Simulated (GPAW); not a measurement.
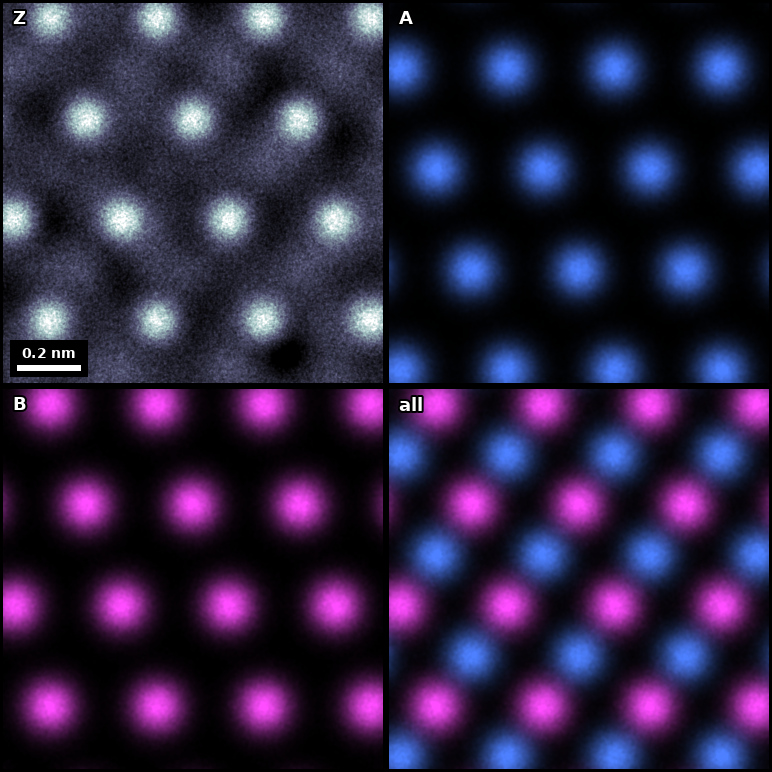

TbS (Fm-3m, No. 225) along [110]. Panel Z: The image is simulated as a sum over atoms of Z^1.8, blurred by a 1.02 Å probe (no channelling). The display is stretched by a gamma of 0.8; percentages refer to the linear signal. Shot noise and the speckle of an amorphous layer were added. The other panels are simulated element maps (the number of atoms of one element along the beam, blurred by 1.3 Å, with counting noise; each on its own scale, no channelling); the last overlays them. Model: an entry of the Crystallography Open Database, as set up for an electronic-structure calculation.

```
Tb S
1.0
     5.51600    0.00000    0.00000
     0.00000    5.51600    0.00000
     0.00000    0.00000    5.51600
Tb S
4 4
Direct
  0.00000 0.00000 0.00000
  0.00000 0.50000 0.50000
  0.50000 0.00000 0.50000
  0.50000 0.50000 0.00000
  0.50000 0.00000 0.00000
  0.50000 0.50000 0.50000
  0.00000 0.00000 0.50000
  0.00000 0.50000 0.00000
```

**Which element does each lettered map show?**

A: S, B: Tb. The projected cell (3.38 × 3.38 Å, 109°) holds 2 columns: 1 of Tb and 1 of S. No column is shared by two of the mapped elements.

Run time: the PBE single point behind this (2 atoms in its input) took 1.9 min of wall time on one thread of Arm Neoverse V1. The host was shared with other jobs, which can slow a run.
